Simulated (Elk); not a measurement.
System: zincblende MgSe, space group F-43m, 2 atoms in the primitive cell.

```cif
data_structure
_symmetry_space_group_name_H-M 'F-43m'
_symmetry_Int_Tables_number 216
_cell_length_a 5.9379
_cell_length_b 5.9379
_cell_length_c 5.9379
_cell_angle_alpha 90.000
_cell_angle_beta 90.000
_cell_angle_gamma 90.000
_cell_volume 209.36
loop_
_atom_site_label
_atom_site_type_symbol
_atom_site_symmetry_multiplicity
_atom_site_Wyckoff_symbol
_atom_site_fract_x
_atom_site_fract_y
_atom_site_fract_z
_atom_site_occupancy
Se1 Se 4 c 0.25000 0.25000 0.25000 1
Mg1 Mg 4 a 0.00000 0.00000 0.00000 1
```

Computed with Elk 11.2.3 (patched build): PBEsol, all-electron APW+lo, no spin polarisation, no spin-orbit coupling, 8×8×8 k mesh, Fermi-Dirac smearing of 0.05 eV.

Predict the main features of the band structure and density of states. The path is Γ–X–W–K–Γ–L–U–W–L–K.

A semiconductor. The gap along this path is 2.52 eV and direct: both edges lie at Γ. Three bands meet at the valence-band top at Γ: it is triply degenerate (spin aside). The top valence band spans 1.4 eV and the lowest conduction band 3.0 eV. The direct gaps are 5.08 eV at K, 2.52 eV at Γ and 4.42 eV at X.

Spin-orbit coupling is left out, which matters for Se. LDA, GGA and most meta-GGA functionals understate gaps. The usual form of MgSe is rocksalt.

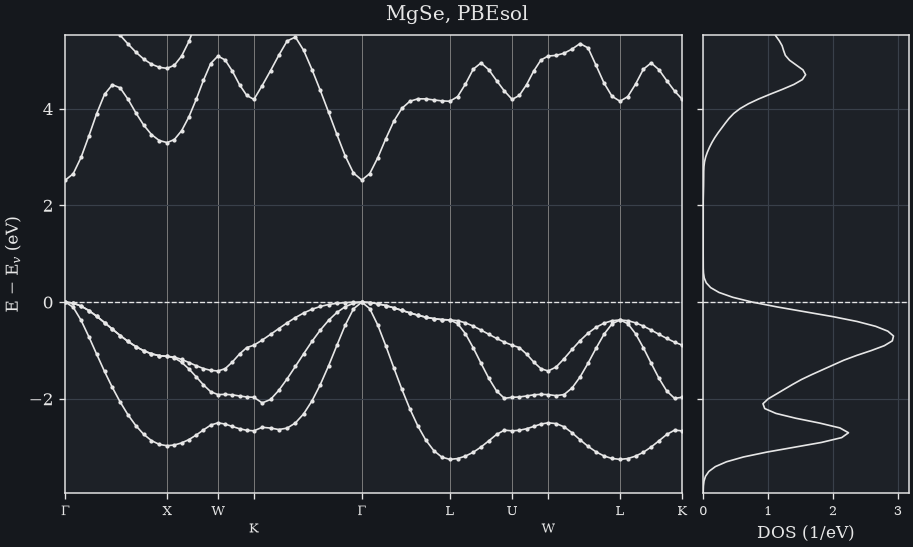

Band structure and density of states. Energies are counted from the top of the valence band. The path runs straight from each named point to the next. The DOS curve is built from the levels of the k mesh with Gaussians 0.55 eV wide, which also blur the band edges; ripples of that width can come from the mesh.

Timing: the PBEsol band structure behind this (2 atoms in its input) took 33 s of wall time on 2 threads of Arm Neoverse V1. The command was `OMP_NUM_THREADS=2 elk`. The host was shared, so the time is rough.
